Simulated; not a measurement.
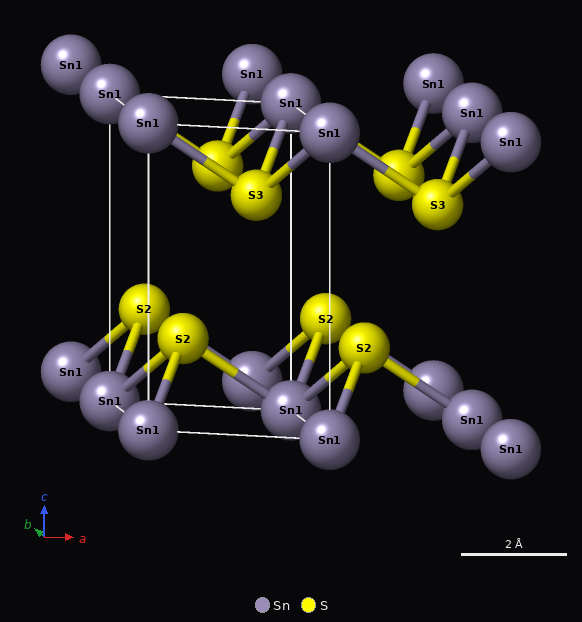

Fig. 1: The input geometry of run A (ball-and-stick view of the cell of the calculation, repeated 2 × 2 × 1, seen slightly off an axis; atoms are numbered from 1 in the order of the input). Near neighbours in the crystal (not all of them lie inside the picture): Sn has 6 S at 2.57 Å; S has 3 Sn at 2.57 Å.

# SnS$_{2}$: a failed or faulty run and its cure

System: SnS$_{2}$ (3 atoms in the cell).
Method of run A: DFT, PBE, plane waves, PAW.

The structure derives from an entry of the Crystallography Open Database. The geometry comes from this level: r2scan-rvv10. Text and figures count atoms from 1; the logs count them from 0 in places.

### Input file, run A
```yaml
crystal:
  lattice:
    - [3.6607574677, 0.0, 0.0]
    - [-1.8303787338, 3.1703089641, 0.0]
    - [0.0, 0.0, 5.9618049167]
  atoms:
    - { symbol: Sn, position: [0.0, 0.0, 0.0] }
    - { symbol: S, position: [0.3333333333, 0.6666666667, 0.2455903392] }
    - { symbol: S, position: [0.6666666667, 0.3333333333, 0.7544096608] }
kpoints:
  mp_grid: { grid: [6, 6, 4] }
hamiltonian:
  xc: pbe
scf:
  occupations: { method: fixed }
  n_extra_bands: 4
  max_iter: 96
output:
  forces: true
  stress: true
  eigenvalues: true
basis:
  ecutwfc: 0
```

Command:
```bash
dft run input.yaml --threads 4 --pin off --max-ram 3686MiB --backend cpu --events-out ev --progress --plain --runs-dir out
```

Hardware: 4 CPU threads, shared host.

### Output (run A)
```
Error: invalid value for `basis.ecutwfc`: must be finite and > 0; got 0 eV
```

> What should be changed in this input?

Some settings of this run were drawn to be unusual or wrong. The program refused the input: “invalid value for `basis.ecutwfc`: must be finite and > 0; got 0 eV”

A run of the same system that converges differs from this input as follows (lines with − go, lines with + come):
```diff
-  max_iter: 96
-basis:
-  ecutwfc: 0
```

### Output, shortened to warnings, some set-up lines, iterations and results (run B)
```
Basis set: ecut = 420 eV, 1327 PW (Γ), exchange–correlation on 50×50×80 points (8 copies of the dense FFT grid, shifted against one another)
Symmetry: 12 space group operations
k-points: 24 of 144
Initial density: superposition of atomic densities (neutral atoms: chi_scale 0, normalization atom), corrected by the library's trained network
[...]
SCF iter   1: F=—  HF=-7829.425353 eV  |F-HF|=—  |Δ(HF+E_count)|=         —  Δρ=1.09e-3  dr2=4.36e-4  ethr=1.77e-3  ⟨swp⟩=5.0  Hψ=1916  notcnv=0  defer=43
SCF iter   2: F=—  HF=-7829.424701 eV  |F-HF|=—  |Δ(HF+E_count)|=   6.52e-4  Δρ=5.99e-4  dr2=2.21e-4  ethr=1.68e-6  ⟨swp⟩=2.0  Hψ=963  notcnv=0  defer=45
SCF iter   3: F=—  HF=-7829.424884 eV  |F-HF|=—  |Δ(HF+E_count)|=   1.83e-4  Δρ=3.80e-4  dr2=8.28e-5  ethr=8.52e-7  ⟨swp⟩=2.0  Hψ=771  notcnv=0  defer=45
SCF iter   4: F=—  HF=-7829.424879 eV  |F-HF|=—  |Δ(HF+E_count)|=   4.26e-6  Δρ=1.57e-4  dr2=1.43e-5  ethr=3.18e-7  ⟨swp⟩=2.5  Hψ=594  notcnv=0  defer=43
SCF iter   5: F=—  HF=-7829.424873 eV  |F-HF|=—  |Δ(HF+E_count)|=   5.93e-6  Δρ=1.19e-5  dr2=2.49e-7  ethr=5.51e-8  ⟨swp⟩=2.0  Hψ=720  notcnv=0  defer=45
SCF iter   6: F=-7829.424873 eV  HF=-7829.424873 eV  |F-HF|=9.22e-8  |Δ(HF+E_count)|=   6.54e-8  Δρ=1.26e-5  dr2=9.96e-8  ethr=3.85e-10  ⟨swp⟩=8.0  Hψ=2332  notcnv=0
SCF 1 converged in 6 iterations: F = -7829.424873 eV  dr2 = 9.96e-8
SCF converged after 6 iterations
Free energy (F): -7829.424873 eV
Harris-Foulkes:  -7829.424873 eV  (|F-HF|=9.22e-8)
Internal energy: -7829.424873 eV  (E = F + TS)
E sigma→0 (E₀):  -7829.424873 eV
Fermi energy:    6.234853 eV
--- Per-component energies (eV) ---
  E_band       = -124.981122
  E_kinetic    = 401.132880
  E_local      = -1635.047545  (includes V_loc(G=0)·N_el)
  E_nonlocal   = 27.063350
  E_hartree    = 863.008711
  E_xc         = -574.915004
  E_vxc        = -269.033454  (∫ρ·V_xc dr)
  E_paw        = -5343.369823  (= ΣΔE_a)
  E_vpaw       = -375.120239  (= ΣTr[D̂ρ^β])
  E_aug_tail   = 0.000002  (compensation charges beyond the density's cutoff)
  E_ewald      = -1567.297445
  E_smearing   = -0.000000  (= −TS)
  E_closure    = 0.000000  (closes the sum)
  Σ components = -7829.424873   (vs F -7829.424873, Δ=0.00e0)
--- Forces (eV/Å), atoms counted from 1 ---
  atom   1  Sn     0.00000000    -0.00000000     0.00000000
  atom   2  S     -0.00000000     0.00000000     0.21602057
  atom   3  S      0.00000000    -0.00000000    -0.21602057
  max |Σ_I F_I| component: 1.85e-17 eV/Å
--- Stress (GPa, compression-positive) ---
        3.120984       0.000000       0.000000
        0.000000       3.120984       0.000000
       -0.000000       0.000000       3.138485
  P = ⅓ Tr σ = 3.1268 GPa (31.268 kbar)
```

### The two runs side by side

```tsv
quantity	run A	run B
outcome	refused	converged
free energy per atom (eV)	–	−2609.8083
gap on the mesh (eV)	–	1.50
pressure (GPa)	–	3.13
volume per atom (Å³)	–	23.06
largest force (eV/Å)	–	0.216
SCF iterations	–	6
irreducible k-points	–	24
plane waves at Γ	–	1327
```
